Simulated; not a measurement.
## Geometry relaxation of AlIn5Ga2N8

AlIn5Ga2N8 (Cm, 16 atoms in the cell), computed with DFT r2SCAN, scalar-relativistic, plane waves, PAW.

The structure derives from a Materials Project entry. The run did not end well. It belongs to a series of runs on one base structure; here: 5 of 6 Al sites taken by In, cell and atoms relaxed.

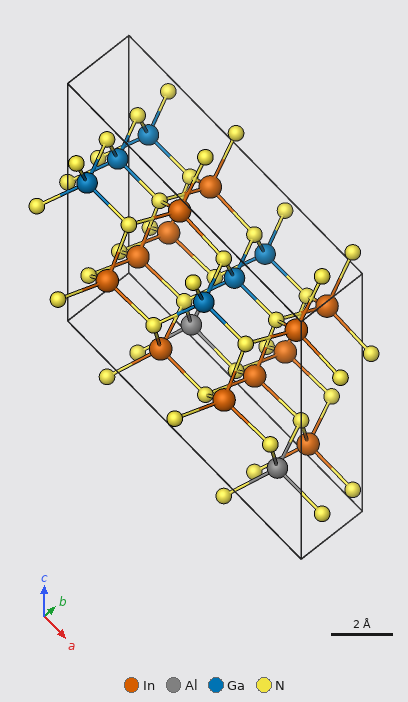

**Figure 1.** The input geometry (ball-and-stick view of the cell 2 times as large as that of the calculation, set on its symmetry axes, seen slightly off an axis; bonded neighbours outside the cell are drawn too). An atom can appear more than once, as a periodic image.

**Outcome**

| quantity | value |
| --- | --- |
| outcome | stopped at the time limit |
| space group (tolerance 0.01 Å) | Cm (8) |
| final cell | a = 6.505 Å, b = 6.505 Å, c = 6.822 Å, α = 105.16°, β = 105.21°, γ = 116.79° |
| hardware | 2 threads of Oxide Virtual Turin-like (Zen 5), 32 GiB of memory available, shared host |
| wall time | 11 min (CPU time 22 min) |
| peak memory | 2.8 GiB |

The run was cut off by its time limit, so the output is incomplete.

**The input**
```yaml
crystal:
  lattice:
    - [-5.4998582902, 3.3925063259, 0.0022970888]
    - [5.4998582902, 3.3925063259, -0.0022970888]
    - [0.0061317493, -3.3925063259, -5.904957931]
  atoms:
    - { symbol: In, position: [0.9171424422, 0.4170161405, 0.8341585827] }
    - { symbol: Al, position: [0.4171424422, 0.9170161405, 0.8341585827] }
    - { symbol: In, position: [0.8358059496, 0.8359885646, 0.1717945142] }
    - { symbol: In, position: [0.3358059496, 0.3359885646, 0.1717945142] }
    - { symbol: In, position: [0.8304787478, 0.8300716772, 0.660550425] }
    - { symbol: In, position: [0.3304787478, 0.3300716772, 0.660550425] }
    - { symbol: Ga, position: [0.4184300103, 0.9166731537, 0.335103164] }
    - { symbol: Ga, position: [0.9184300103, 0.4166731537, 0.335103164] }
    - { symbol: "N", position: [0.5942047589, 0.737582641, 0.3317873999] }
    - { symbol: "N", position: [0.0942047589, 0.237582641, 0.3317873999] }
    - { symbol: "N", position: [0.1092971176, 0.225707855, 0.8350049726] }
    - { symbol: "N", position: [0.6092971176, 0.725707855, 0.8350049726] }
    - { symbol: "N", position: [0.5357732821, 0.1469613165, 0.1827345986] }
    - { symbol: "N", position: [0.0357732821, 0.6469613165, 0.1827345986] }
    - { symbol: "N", position: [0.5170676916, 0.1317976516, 0.6488653431] }
    - { symbol: "N", position: [0.0170676916, 0.6317976516, 0.6488653431] }
basis:
  ecutwfc: 500
kpoints:
  mp_grid: { grid: [8, 8, 8] }
hamiltonian:
  xc: r2scan
scf:
  occupations: { method: gaussian, width: 0.01 }
output:
  forces: true
  stress: true
  eigenvalues: true
relax:
  adjacent_minimum: "off"
  f_tol: 0.015
  max_steps: 60
  cell: { stress_tol: 0.15 }
```

Command:
```bash
dft run input.yaml --threads 2 --pin off --max-ram 5120MiB --backend cpu --events-out ev --progress --plain --runs-dir out
```

**What the program printed**
```
Engine: dft, x86_64-unknown-linux-gnu
Pseudopotentials: kind: paw
Pseudopotential: In, paw, valence charge 13, recommended cutoff 500 eV (meta_gga), In.paw
Pseudopotential: Al, paw, valence charge 3, recommended cutoff 500 eV (meta_gga), Al.paw
Pseudopotential: Ga, paw, valence charge 13, recommended cutoff 500 eV (meta_gga), Ga.paw
Pseudopotential: N, paw, valence charge 5, recommended cutoff 500 eV (meta_gga), N.paw
Functional definition: r2SCAN
  parameter k0 = 0.174
  parameter k1 = 0.065
  parameter a1 = 4.9479
  exchange = r2scan_x(k0 = k0, k1 = k1, a1 = a1)
  correlation = r2scan_c
Crystal: 16 atoms, lattice volume = 220.353 Å³
Basis set: ecut = 500 eV, 5593 PW (Γ), exchange–correlation on 192×192×200 points (64 copies of the dense FFT grid, shifted against one another)
Bands: 83, of which v1, the nominal top of the filled ones, is band 67 counted from 1 (66 counted from 0)
Symmetry: 2 space group operations
Space group: Cm (ITA 8), of the structure as read, at distance tolerance 6.0e-5 Å
k-points: 150 of 512 (time reversal used)
Non-local potential: In, projectors of the file, l = 0: 2, l = 1: 2, l = 2: 2, l = 3: 2
Non-local potential: Al, projectors of the file, l = 0: 2, l = 1: 2, l = 2: 1
Non-local potential: Ga, projectors of the file, l = 0: 2, l = 1: 2, l = 2: 3, l = 3: 1
Non-local potential: N, projectors of the file, l = 0: 2, l = 1: 2, l = 2: 1
PAW form: soft (Blöchl's): semilocal exchange-correlation on the pseudo side does not see the compensation charge
PAW frozen core: In, regenerated for the run's functional (the file was generated under x = pbe(κ = 0.804, μ = 0.2195149727645171), c = pbe(β = 0.06672455060314922))
PAW frozen core: Al, regenerated for the run's functional (the file was generated under x = pbe(κ = 0.804, μ = 0.2195149727645171), c = pbe(β = 0.06672455060314922))
PAW frozen core: Ga, regenerated for the run's functional (the file was generated under x = pbe(κ = 0.804, μ = 0.2195149727645171), c = pbe(β = 0.06672455060314922))
PAW frozen core: N, regenerated for the run's functional (the file was generated under x = pbe(κ = 0.804, μ = 0.2195149727645171), c = pbe(β = 0.06672455060314922))
PAW one-centre angular grid: In, 590 points (default); XC on 289 of its mesh's 2783 points in the sphere
PAW one-centre angular grid: Al, 302 points (default); XC on 160 Gauss nodes
PAW one-centre angular grid: Ga, 590 points (default); XC on 160 Gauss nodes
PAW one-centre angular grid: N, 302 points (default); XC on 160 Gauss nodes
Initial density: superposition of atomic densities (neutral atoms: chi_scale 0, normalization atom), corrected by the library's trained network
Initial wavefunctions: pseudopotential atomic-orbital guess
Functional: x = r2scan, c = r2scan; τ floored in thin density (d = 2e-4 eV/Å³)
SCF iter   1: F=—  HF=-39262.975327 eV  |F-HF|=—  |Δ(HF+E_count)|=         —  Δρ=9.77e-3  dr2=1.21e-1  dr2_τ=6.90e-1  ethr=1.77e-3  ⟨swp⟩=6.1  Hψ=47421  notcnv=0  defer=168
preconditioner: auto → Resta (q_TF=auto, 2.511 Å⁻¹)  ε∞=4.2  [insulator: Δε(μ)=0.740 eV  Ē_g=16.141 eV  σ=0.010 eV  W_gap=1.00  n_scr=58 (ndim 8)  ℏωp=29.0 eV  f_vac=0.005  D(μ)=0.00/eV (n_scr^D=0)  ε∞_Penn≈4.2]
SCF iter   2: F=—  HF=-39263.212043 eV  |F-HF|=—  |Δ(HF+E_count)|=   2.37e-1  Δρ=5.15e-3  dr2=4.15e-2  dr2_τ=1.20e-3  ethr=9.01e-5  ⟨swp⟩=3.0  Hψ=26586  notcnv=0  defer=1332
SCF iter   3: F=—  HF=-39263.209115 eV  |F-HF|=—  |Δ(HF+E_count)|=   2.93e-3  Δρ=2.36e-3  dr2=5.65e-3  dr2_τ=8.47e-4  ethr=3.10e-5  ⟨swp⟩=2.8  Hψ=21363  notcnv=0  defer=1332
SCF iter   4: F=—  HF=-39263.208234 eV  |F-HF|=—  |Δ(HF+E_count)|=   8.82e-4  Δρ=4.63e-4  dr2=2.80e-4  dr2_τ=3.19e-5  ethr=4.22e-6  ⟨swp⟩=2.0  Hψ=21223  notcnv=0  defer=1332
SCF iter   5: F=—  HF=-39263.208364 eV  |F-HF|=—  |Δ(HF+E_count)|=   1.31e-4  Δρ=1.39e-4  dr2=4.88e-5  dr2_τ=3.08e-6  ethr=2.09e-7  ⟨swp⟩=2.3  Hψ=16610  notcnv=0  defer=1332
SCF iter   6: F=—  HF=-39263.208297 eV  |F-HF|=—  |Δ(HF+E_count)|=   6.77e-5  Δρ=6.21e-5  dr2=6.76e-6  dr2_τ=1.10e-6  ethr=3.64e-8  ⟨swp⟩=2.0  Hψ=20855  notcnv=0  defer=1332
SCF iter   7: F=—  HF=-39263.208298 eV  |F-HF|=—  |Δ(HF+E_count)|=   1.43e-6  Δρ=1.45e-5  dr2=4.40e-7  dr2_τ=3.75e-8  ethr=5.04e-9  ⟨swp⟩=2.0  Hψ=20018  notcnv=0  defer=1332
SCF iter   8: F=—  HF=-39263.208298 eV  |F-HF|=—  |Δ(HF+E_count)|=   7.59e-8  Δρ=7.23e-6  dr2=1.11e-7  dr2_τ=1.68e-8  ethr=7.46e-11  ⟨swp⟩=12.0  Hψ=62190  notcnv=0
SCF iter   9: F=-39263.208298 eV  HF=-39263.208298 eV  |F-HF|=2.98e-9  |Δ(HF+E_count)|=   1.46e-9  Δρ=1.65e-6  dr2=5.82e-9  dr2_τ=2.61e-10  ethr=7.46e-11  ⟨swp⟩=4.0  Hψ=36870  notcnv=0
SCF 1 converged in 9 iterations: F = -39263.208298 eV  dr2 = 5.82e-9
  greatest PAW one-centre occupation: 0.995 electrons in one spin orbital (limit 2), on the Ga atom at site 6 (counted from 0), in its partial waves of l = 2
relax step   1: F+E_penalty+E_count = -39263.20829826 eV  Δ(F+E_penalty+E_count) = +0.000e0 eV  max|allowed force component| = 2.747e0 eV/Å  Δτ_max = 0.0000 Å  P = +2.261 GPa  Ω = 220.353 Å³  (9 SCF iters, dr2 threshold 1.00e-7 eV, accepted)
Crystal: 16 atoms, lattice volume = 223.218 Å³
Basis set: ecut = 500 eV, 5665 PW (Γ), exchange–correlation on 192×192×200 points (64 copies of the dense FFT grid, shifted against one another)
Initial density: handed on by an earlier stage of this run
Initial wavefunctions: those handed on with the density
iter 1 solved again at ethr=1.73e-4 eV; its pass at ethr=3.10e-3 eV (dr2=2.32e-1 eV) is discarded
SCF iter   1: F=—  HF=-39263.880670 eV  |F-HF|=—  |Δ(HF+E_count)|=         —  Δρ=8.27e-3  dr2=2.39e-1  dr2_τ=1.48e0  ethr=1.73e-4  ⟨swp⟩=3.9  Hψ=58182  notcnv=0
preconditioner: auto → Resta (q_TF=auto, 2.506 Å⁻¹)  ε∞=4.3  [insulator: Δε(μ)=0.648 eV  Ē_g=15.890 eV  σ=0.010 eV  W_gap=1.00  n_scr=62 (ndim 8)  ℏωp=28.8 eV  f_vac=0.007  D(μ)=0.00/eV (n_scr^D=0)  ε∞_Penn≈4.3]
SCF iter   2: F=—  HF=-39264.058921 eV  |F-HF|=—  |Δ(HF+E_count)|=   1.78e-1  Δρ=4.03e-3  dr2=4.38e-2  dr2_τ=1.40e-3  ethr=1.73e-4  ⟨swp⟩=4.0  Hψ=27177  notcnv=0
SCF iter   3: F=—  HF=-39264.053196 eV  |F-HF|=—  |Δ(HF+E_count)|=   5.73e-3  Δρ=1.29e-3  dr2=3.97e-3  dr2_τ=5.09e-4  ethr=3.27e-5  ⟨swp⟩=3.5  Hψ=20686  notcnv=0
SCF iter   4: F=—  HF=-39264.053047 eV  |F-HF|=—  |Δ(HF+E_count)|=   1.49e-4  Δρ=4.35e-4  dr2=4.15e-4  dr2_τ=8.75e-5  ethr=2.96e-6  ⟨swp⟩=2.9  Hψ=24456  notcnv=0  defer=1
SCF iter   5: F=—  HF=-39264.053013 eV  |F-HF|=—  |Δ(HF+E_count)|=   3.33e-5  Δρ=1.53e-4  dr2=4.82e-5  dr2_τ=3.84e-6  ethr=3.09e-7  ⟨swp⟩=2.0  Hψ=22157  notcnv=0  defer=1
SCF iter   6: F=—  HF=-39264.053033 eV  |F-HF|=—  |Δ(HF+E_count)|=   1.97e-5  Δρ=6.90e-5  dr2=1.04e-5  dr2_τ=1.61e-6  ethr=3.60e-8  ⟨swp⟩=2.0  Hψ=22296  notcnv=0  defer=1
SCF iter   7: F=-39264.053032 eV  HF=-39264.053032 eV  |F-HF|=3.42e-8  |Δ(HF+E_count)|=   7.37e-7  Δρ=1.78e-5  dr2=6.60e-7  dr2_τ=4.68e-8  ethr=1.19e-9  ⟨swp⟩=6.0  Hψ=61672  notcnv=0
SCF 2 converged in 7 iterations: F = -39264.053032 eV  dr2 = 6.60e-7
  greatest PAW one-centre occupation: 0.995 electrons in one spin orbital (limit 2), on the Ga atom at site 7 (counted from 0), in its partial waves of l = 2
relax step   2: F+E_penalty+E_count = -39264.05303228 eV  Δ(F+E_penalty+E_count) = -8.447e-1 eV  max|allowed force component| = 9.740e-1 eV/Å  Δτ_max = 0.1473 Å  P = -1.461 GPa  Ω = 223.218 Å³  energy of the carried Pulay correction = -9.683e-4 eV  (7 SCF iters, dr2 threshold 1.60e-6 eV, accepted)
Crystal: 16 atoms, lattice volume = 219.800 Å³
Basis set: ecut = 500 eV, 5609 PW (Γ), exchange–correlation on 192×192×200 points (64 copies of the dense FFT grid, shifted against one another)
iter 1 solved again at ethr=9.24e-5 eV; its pass at ethr=3.10e-3 eV (dr2=1.24e-1 eV) is discarded
SCF iter   1: F=—  HF=-39264.099794 eV  |F-HF|=—  |Δ(HF+E_count)|=         —  Δρ=6.17e-3  dr2=1.28e-1  dr2_τ=5.18e-1  ethr=9.24e-5  ⟨swp⟩=4.2  Hψ=56600  notcnv=0
preconditioner: auto → Resta (q_TF=auto, 2.512 Å⁻¹)  ε∞=4.3  [insulator: Δε(μ)=0.760 eV  Ē_g=16.007 eV  σ=0.010 eV  W_gap=1.00  n_scr=60 (ndim 8)  ℏωp=29.0 eV  f_vac=0.003  D(μ)=0.00/eV (n_scr^D=0)  ε∞_Penn≈4.3]
SCF iter   2: F=—  HF=-39264.141597 eV  |F-HF|=—  |Δ(HF+E_count)|=   4.18e-2  Δρ=3.11e-3  dr2=2.66e-2  dr2_τ=7.73e-4  ethr=9.24e-5  ⟨swp⟩=3.9  Hψ=27168  notcnv=0
SCF iter   3: F=—  HF=-39264.136600 eV  |F-HF|=—  |Δ(HF+E_count)|=   5.00e-3  Δρ=9.21e-4  dr2=2.30e-3  dr2_τ=3.92e-4  ethr=1.98e-5  ⟨swp⟩=3.8  Hψ=20842  notcnv=0  defer=8
SCF iter   4: F=—  HF=-39264.136501 eV  |F-HF|=—  |Δ(HF+E_count)|=   9.83e-5  Δρ=3.65e-4  dr2=3.12e-4  dr2_τ=5.93e-5  ethr=1.72e-6  ⟨swp⟩=2.4  Hψ=23959  notcnv=0  defer=8
SCF iter   5: F=—  HF=-39264.136416 eV  |F-HF|=—  |Δ(HF+E_count)|=   8.59e-5  Δρ=1.24e-4  dr2=4.10e-5  dr2_τ=2.93e-6  ethr=2.33e-7  ⟨swp⟩=2.0  Hψ=15954  notcnv=0  defer=8
SCF iter   6: F=—  HF=-39264.136423 eV  |F-HF|=—  |Δ(HF+E_count)|=   7.69e-6  Δρ=3.82e-5  dr2=3.53e-6  dr2_τ=4.39e-7  ethr=3.06e-8  ⟨swp⟩=2.0  Hψ=22017  notcnv=0  defer=8
```

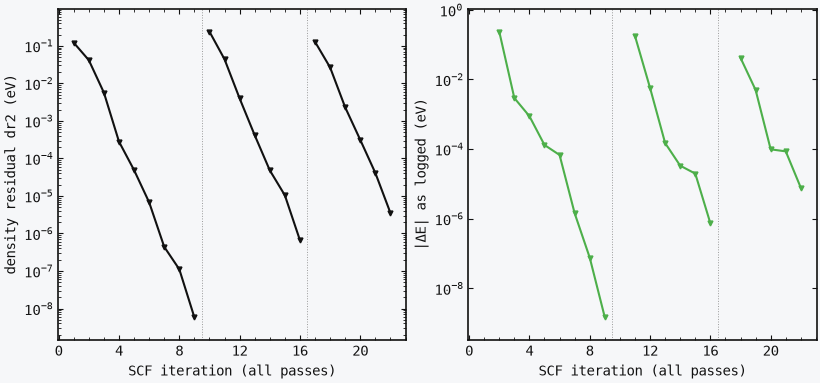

**Figure 2.** Convergence of the self-consistent field: density residual dr2 and size of the energy change against the SCF iteration. Dotted lines part the SCF passes that the log prints in full.

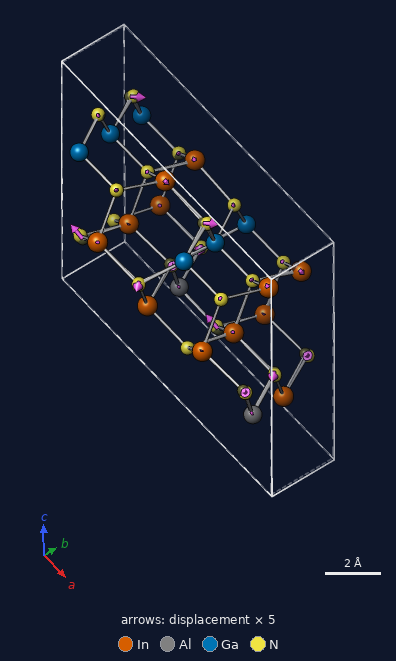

**Figure 3.** Start (faint) and end (solid) with the displacements (without the part carried along by the change of the cell) as pink arrows, magnified 5 times (ball-and-stick view of the cell 2 times as large as that of the calculation, set on its symmetry axes, seen slightly off an axis). The run was cut off at its time limit before it had confirmed the relaxation, so the last structure need not be the relaxed one. The atom that moves furthest relative to the cell is N12 (0.15 Å). Largest moves by element: N 0.15 Å, In 0.06 Å, Al 0.02 Å, Ga 0.01 Å. Cell: a 11.000 → 11.081 Å (+0.7 %), b 6.785 → 6.819 Å (+0.5 %), c 8.064 → 8.098 Å (+0.4 %), β 132.9° → 133.1°. Volume +1.3 %. Among the contacts that change: Al2–N12 2.109 → 1.975 Å, Al2–N15 2.115 → 2.004 Å, Al2–N13 2.148 → 2.058 Å, In5–N16 2.118 → 2.176 Å. Among the angles that change: N13–Ga8–N16 108.7° → 115.1°, N12–In6–N15 108.9° → 115.2°, N15–In1–N16 106.7° → 112.3°. The space group stays Cm (No. 8). The energy falls by 52.8 meV per atom in 1 geometry step. The largest force component goes from 2.7 to 0.97 eV/Å. The pressure goes from 2.26 to −1.46 GPa. (Atoms are counted from 1 in the order of the input.)

**Trajectory as extended XYZ (Å, eV, eV/Å), 2 frames, from step=1 to step=2**
```
16
Lattice="-5.4999 3.3925 0.0023 5.4999 3.3925 -0.0023 0.0061 -3.3925 -5.9050" Properties=species:S:1:pos:R:3:forces:R:3 step=1 energy=-39263.20830 pressure_GPa=2.26
In   -2.7455    1.6963   -4.9245   -0.0774   0.0000  -0.2081
Al    2.7543    1.6963   -4.9268   -0.5114   0.0000   0.4991
In    0.0021    5.0888   -1.0144    0.0294   0.0000  -0.0189
In    0.0021    1.6963   -1.0144   -0.0502   0.0000   0.0885
In    0.0018    3.3925   -3.9005    0.0821   0.0943  -0.0273
In    0.0018    0.0000   -3.9005    0.0821  -0.0943  -0.0273
Ga    2.7423    3.3925   -1.9799   -0.1504  -0.1466   0.0597
Ga   -2.7575    3.3925   -1.9776   -0.1504   0.1466   0.0597
N     0.7906    3.3925   -1.9595    0.7192   0.0060  -0.0049
N     0.7906    0.0000   -1.9595    0.7192  -0.0060  -0.0049
N     0.6454   -1.6963   -4.9309    0.0092   0.0000  -0.0193
N     0.6454    1.6963   -4.9309    2.7469   0.0000  -0.0275
N    -2.1373    1.6963   -1.0781   -1.0675   0.0000   1.7372
N     3.3626    1.6963   -1.0804   -0.3729   0.0000  -0.5264
N    -2.1150    0.0000   -3.8306   -1.0039  -2.1064  -0.7898
N     3.3849    0.0000   -3.8329   -1.0039   2.1064  -0.7898
16
Lattice="-5.5404 3.4094 -0.0003 5.5404 3.4094 0.0003 0.0034 -3.4094 -5.9085" Properties=species:S:1:pos:R:3:forces:R:3 step=2 energy=-39264.05303 pressure_GPa=-1.46
In   -2.7602    1.7047   -4.9280   -0.2176   0.0000  -0.1693
Al    2.7705    1.7047   -4.9079   -0.5498   0.0000   0.3255
In    0.0402    5.1142   -0.9997    0.0325   0.0000  -0.0477
In   -0.0546    1.7047   -1.0142    0.1074   0.0000   0.0244
In   -0.0069    3.4016   -3.9166    0.0807   0.0433   0.0052
In   -0.0069    0.0079   -3.9166    0.0807  -0.0433   0.0052
Ga    2.7644    3.4062   -1.9829   -0.2331  -0.3286   0.1166
Ga   -2.7759    3.4127   -1.9832   -0.2331   0.3286   0.1166
N     0.8201    3.3955   -1.9626    0.0295   0.0029  -0.0246
N     0.8201    0.0140   -1.9626    0.0295  -0.0029  -0.0246
N     0.6507   -1.7047   -4.9405    0.0437   0.0000   0.0203
N     0.7958    1.7047   -4.9226    0.9740   0.0000   0.0599
N    -2.2498    1.7047   -0.9904    0.0488   0.0000   0.6588
N     3.3981    1.7047   -1.1072    0.0737   0.0000   0.0208
N    -2.1800   -0.0980   -3.8666   -0.1335  -0.5803  -0.5435
N     3.3604    0.0980   -3.8663   -0.1335   0.5803  -0.5435
```
